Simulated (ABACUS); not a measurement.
# Single-point calculation at one volume of an equation of state of TiTe (part 1 of 2)

TiTe (P6₃/mmc, 4 atoms in the cell), computed with Kohn-Sham DFT of a periodic cell, PBE, PseudoDojo NC SR 0.4.1 PBE standard, no spin polarisation (ABACUS 3.10.1).

The structure derives from an entry of the Crystallography Open Database. It belongs to a series of runs on one base structure; here: volume scaled by 0.98.

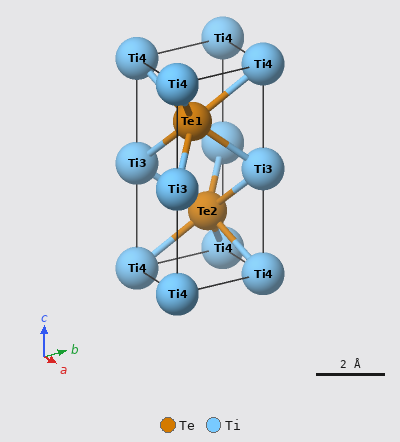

Figure 1. The structure as given in the input (ball-and-stick view of the cell of the calculation, seen slightly off an axis; atoms are numbered from 1 in the order of the input).

### Key numbers

```csv
quantity,value
outcome,converged
space group (tolerance 0.01 Å),P6₃/mmc (194)
electrons treated,56
free energy,−8938.9599 eV
Fermi energy,15.283 eV
gap on the k-point mesh,none (metallic)
pressure,10.67 GPa
largest force (length of the vector),under 0.001 eV/Å
hardware,"4 threads of AMD EPYC (Zen 3), 24 GiB of memory available, shared host"
wall time,28 s (CPU time 1.9 min)
peak memory,0.68 GiB
```

The cell is under a pressure of 10.7 GPa at this level, so it is not at its volume of zero pressure.

### The input
```
INPUT_PARAMETERS
suffix              TiTe
calculation         scf
basis_type          pw
pseudo_dir          ./
symmetry            1
dft_functional      pbe
ecutwfc             84
pseudo_rcut         10
nspin               1
nbands              34
ks_solver           dav
smearing_method     fd
smearing_sigma      0.00367493
scf_thr             1e-08
scf_nmax            100
mixing_type         broyden
mixing_beta         0.7
cal_force           1
cal_stress          1
kpar                4
```

### File STRU
```
ATOMIC_SPECIES
Te 127.6000 Te.upf
Ti 47.8670 Ti.upf

LATTICE_CONSTANT
1.8897261246

LATTICE_VECTORS
3.8162139882 0.0000000000 0.0000000000
-1.9081069941 3.3049382600 0.0000000000
0.0000000000 0.0000000000 6.3600255508

ATOMIC_POSITIONS
Direct

Te
0.0
2
0.6666666667 0.3333333333 0.7500000000 1 1 1
0.3333333333 0.6666666667 0.2500000000 1 1 1

Ti
0.0
2
0.0000000000 0.0000000000 0.5000000000 1 1 1
0.0000000000 0.0000000000 0.0000000000 1 1 1
```

### File KPT
```
K_POINTS
0
Gamma
8 8 4 0 0 0
```

Launch command:
```bash
OMP_NUM_THREADS=1 mpirun -np 4 abacus > log
```

### The program's output
```
ABACUS v3.10.1

               Atomic-orbital Based Ab-initio Computation at UStc

 ------------------------------------------------------------------------------------

 READING GENERAL INFORMATION
                           global_out_dir = OUT.TiTe/
                           global_in_card = INPUT
                               pseudo_dir = ./
                              orbital_dir =
                                    DSIZE = 4
                                    GSIZE = 1

 READING UNITCELL INFORMATION
                                    ntype = 2
                  lattice constant (Bohr) = 1.88973
              lattice constant (Angstrom) = 1

 READING ATOM TYPE 1
                               atom label = Te
                      L=0, number of zeta = 1
                      L=1, number of zeta = 1
                      L=2, number of zeta = 1
             number of atom for this type = 2

 READING ATOM TYPE 2
                               atom label = Ti
                      L=0, number of zeta = 1
                      L=1, number of zeta = 1
                      L=2, number of zeta = 1
             number of atom for this type = 2

                        TOTAL ATOM NUMBER = 4
DIRECT COORDINATES
    atom                   x                   y                   z     mag                  vx                  vy                  vz
taud_Te1            0.6666666667        0.3333333333        0.7500000000  0.0000        0.0000000000        0.0000000000        0.0000000000
taud_Te2            0.3333333333        0.6666666667        0.2500000000  0.0000        0.0000000000        0.0000000000        0.0000000000
taud_Ti1            0.0000000000        0.0000000000        0.5000000000  0.0000        0.0000000000        0.0000000000        0.0000000000
taud_Ti2            0.0000000000        0.0000000000        0.0000000000  0.0000        0.0000000000        0.0000000000        0.0000000000

                          Volume (Bohr^3) = 541.317
                             Volume (A^3) = 80.2148

 Lattice vectors: (Cartesian coordinate: in unit of a_0)
             +3.81621                  +0                  +0
             -1.90811            +3.30494                  +0
                   +0                  +0            +6.36003
 Reciprocal vectors: (Cartesian coordinate: in unit of 2 pi/a_0)
             +0.26204           +0.151289                  -0
                   -0           +0.302578                  -0
                   +0                  -0           +0.157232
 The esolver type has been set to : ksdft_pw

                PAO radial cut off (Bohr) = 10

 Read in pseudopotential file is Te.upf
                     pseudopotential type = NC
          exchange-correlation functional = PBE
                 nonlocal core correction = 1
                        valence electrons = 16
                                     lmax = 2
                           number of zeta = 3
                     number of projectors = 6
                           L of projector = 0
                           L of projector = 0
                           L of projector = 1
                           L of projector = 1
                           L of projector = 2
                           L of projector = 2
                PAO radial cut off (Bohr) = 10

 Read in pseudopotential file is Ti.upf
                     pseudopotential type = NC
          exchange-correlation functional = PBE
                 nonlocal core correction = 1
                        valence electrons = 12
                                     lmax = 2
                           number of zeta = 4
                     number of projectors = 6
                           L of projector = 0
                           L of projector = 0
                           L of projector = 1
                           L of projector = 1
                           L of projector = 2
                           L of projector = 2
     initial pseudo atomic orbital number = 38

 SETUP THE ELECTRONS NUMBER
            electron number of element Te = 16
      total electron number of element Te = 32
            electron number of element Ti = 12
      total electron number of element Ti = 24
            AUTOSET number of electrons:  = 56
                           occupied bands = 28
                                   NBANDS = 34
                                   NLOCAL = 36

%%%%%%%%%%%%%%%%%%%%%%%%%%%%%%%%%%%%%%%%%%%%%%%%%%%%%%%%%%%%%%%%%%%%%%%%%%%%%%%%%%%%%%%%%%%%%%%%%%%%%%%%%%
 Warning: the number of valence electrons in pseudopotential > 6 for Te: [Kr] 4d10 5s2 5p4
 Warning: the number of valence electrons in pseudopotential > 4 for Ti: [Ar] 3d2 4s2
 Pseudopotentials with additional electrons can yield (more) accurate outcomes, but may be less efficient.
 If you're confident that your chosen pseudopotential is appropriate, you can safely ignore this warning.
%%%%%%%%%%%%%%%%%%%%%%%%%%%%%%%%%%%%%%%%%%%%%%%%%%%%%%%%%%%%%%%%%%%%%%%%%%%%%%%%%%%%%%%%%%%%%%%%%%%%%%%%%%

 SETUP THE PLANE WAVE BASIS
 energy cutoff for charge/potential (unit:Ry) = 336
            fft grid for charge/potential = [ 45, 45, 72 ]
                        fft grid division = [ 1, 1, 1 ]
        big fft grid for charge/potential = [ 45, 45, 72 ]
                                     nbxx = 145800
                                     nrxx = 145800

 SETUP PLANE WAVES FOR CHARGE/POTENTIAL
                    number of plane waves = 56315
                         number of sticks = 1201

 PARALLEL PW FOR CHARGE/POTENTIAL
     PROC   COLUMNS(POT)             PW
        1           1201          56315
 --------------- sum -------------------
        1           1201          56315
                            number of |g| = 2567
                                  max |g| = 30.3888
                                  min |g| = 0

----------- Double Check Mixing Parameters Begin ------------
mixing_type: broyden
mixing_beta: 0.7
mixing_gg0: 1
mixing_gg0_min: 0.1
mixing_ndim: 8
----------- Double Check Mixing Parameters End ------------

 LATTICE VECTORS: (CARTESIAN COORDINATE: IN UNIT OF A0)
             +3.81621                  +0                  +0
             -1.90811            +3.30494                  +0
                   +0                  +0            +6.36003
                       right hand lattice = 1
                                   NORM_A = 3.81621
                                   NORM_B = 3.81621
                                   NORM_C = 6.36003
                           ALPHA (DEGREE) = 90
                           BETA  (DEGREE) = 90
                           GAMMA (DEGREE) = 120

 The lattice vectors have been changed (STRU_SIMPLE.cif)

(for optimal symmetric configuration:)
                             BRAVAIS TYPE = 4
                     BRAVAIS LATTICE NAME = 04. Hexagonal cell
                                    ibrav = 4
                                    IBRAV = 4
                                  BRAVAIS = HEXAGONAL CELL
                       LATTICE CONSTANT A = 3.81621
                                C/A RATIO = 1.66658
Original cell was already a primitive cell.
                        ROTATION MATRICES = 24
              PURE POINT GROUP OPERATIONS = 12
                   SPACE GROUP OPERATIONS = 24
                                       C2 = 3
                                       C3 = 2
                                       C4 = 0
                                       C6 = 0
                                       S1 = 3
                                       S3 = 0
                                       S4 = 0
                                       S6 = 2
                              POINT GROUP = D_3d
                                       C2 = 7
                                       C3 = 2
                                       C4 = 0
                                       C6 = 2
                                       S1 = 7
                                       S3 = 2
                                       S4 = 0
                                       S6 = 2
               POINT GROUP IN SPACE GROUP = D_6h

 SETUP K-POINTS
                                    nspin = 1
                   Input type of k points = Monkhorst-Pack(Gamma)
                                   nkstot = 256
                       right hand lattice = 1
(for reciprocal lattice: )
                             BRAVAIS TYPE = 4
                     BRAVAIS LATTICE NAME = 04. Hexagonal cell
                                    ibrav = 4
                       right hand lattice = 1
(for k-lattice: )
                             BRAVAIS TYPE = 4
                     BRAVAIS LATTICE NAME = 04. Hexagonal cell
                                    ibrav = 4
                       right hand lattice = 1
                        ROTATION MATRICES = 24
                               nkstot_ibz = 30
K-POINTS REDUCTION ACCORDING TO SYMMETRY
     IBZ    DIRECT_X    DIRECT_Y    DIRECT_Z  WEIGHT  ibz2bz
       1  0.00000000  0.00000000  0.00000000  0.0039       0
       2 -0.12500000  0.12500000  0.00000000  0.0234       1
       3 -0.25000000  0.25000000  0.00000000  0.0234       2
       4 -0.37500000  0.37500000  0.00000000  0.0234       3
       5  0.50000000  0.50000000  0.00000000  0.0117       4
       6 -0.12500000  0.25000000  0.00000000  0.0234       9
       7 -0.25000000  0.37500000  0.00000000  0.0469      10
       8  0.50000000  0.37500000  0.00000000  0.0469      11
       9  0.50000000  0.25000000  0.00000000  0.0234      18
      10  0.37500000  0.37500000  0.00000000  0.0234      19
      11  0.00000000  0.00000000  0.25000000  0.0078      64
      12 -0.12500000  0.12500000  0.25000000  0.0469      65
      13 -0.25000000  0.25000000  0.25000000  0.0469      66
      14 -0.37500000  0.37500000  0.25000000  0.0469      67
      15  0.50000000  0.50000000  0.25000000  0.0234      68
      16 -0.12500000  0.25000000  0.25000000  0.0469      73
      17 -0.25000000  0.37500000  0.25000000  0.0938      74
      18  0.50000000  0.37500000  0.25000000  0.0938      75
      19  0.50000000  0.25000000  0.25000000  0.0469      82
      20  0.37500000  0.37500000  0.25000000  0.0469      83
      21  0.00000000  0.00000000  0.50000000  0.0039     128
      22 -0.12500000  0.12500000  0.50000000  0.0234     129
      23 -0.25000000  0.25000000  0.50000000  0.0234     130
      24 -0.37500000  0.37500000  0.50000000  0.0234     131
      25  0.50000000  0.50000000  0.50000000  0.0117     132
      26 -0.12500000  0.25000000  0.50000000  0.0234     137
      27 -0.25000000  0.37500000  0.50000000  0.0469     138
      28  0.50000000  0.37500000  0.50000000  0.0469     139
      29  0.50000000  0.25000000  0.50000000  0.0234     146
      30  0.37500000  0.37500000  0.50000000  0.0234     147

                               nkstot now = 30
[... K-POINTS DIRECT COORDINATES: 30 rows ...]

           k-point number in this process = 8
       minimum distributed K point number = 7
[... stars of the k points ...]

[... K-POINTS CARTESIAN COORDINATES: 8 rows ...]

[... K-POINTS DIRECT COORDINATES: 8 rows ...]

 SETUP PLANE WAVES FOR WAVE FUNCTIONS
     energy cutoff for wavefunc (unit:Ry) = 84
              fft grid for wave functions = [ 45, 45, 72 ]
                    number of plane waves = 9219
                         number of sticks = 361

 PARALLEL PW FOR WAVE FUNCTIONS
     PROC   COLUMNS(POT)             PW
        1            361           9219
 --------------- sum -------------------
        1            361           9219

 SETUP NONLOCAL PSEUDOPOTENTIALS IN PLANE WAVE BASIS
 Te non-local projectors:
 projector 1 L=0
 projector 2 L=0
 projector 3 L=1
 projector 4 L=1
 projector 5 L=2
 projector 6 L=2
 Ti non-local projectors:
 projector 1 L=0
 projector 2 L=0
 projector 3 L=1
 projector 4 L=1
 projector 5 L=2
 projector 6 L=2
      TOTAL NUMBER OF NONLOCAL PROJECTORS = 72

 Init Non-Local PseudoPotential table :
 Init Non-Local-Pseudopotential done.

                                     npwx = 7103

 Make real space PAO into reciprocal space.
       max mesh points in Pseudopotential = 1001
     dq(describe PAO in reciprocal space) = 0.01
                                    max q = 1104

 number of pseudo atomic orbitals for Te is 3
WARNING: norm of atomic wavefunction # 3 of atomic type Te is 0.999974, renormalized

 number of pseudo atomic orbitals for Ti is 4
WARNING: norm of atomic wavefunction # 3 of atomic type Ti is 0.999984, renormalized
WARNING: norm of atomic wavefunction # 4 of atomic type Ti is 0.999619, renormalized

 -------------------------------------------
 SELF-CONSISTENT
 -------------------------------------------
                                 init_chg = atomic

 PW ALGORITHM --------------- ION=   1  ELEC=   1--------------------------------

 Notice: Threshold on eigenvalues was too large.
 hsover_error=0.56 > DRHO=0.0642374
 Origin diag ethr = 0.01
 New diag ethr = 0.00011471

 Density error is 0.0663946167337
                          Error Threshold = 0.000114709656663
```
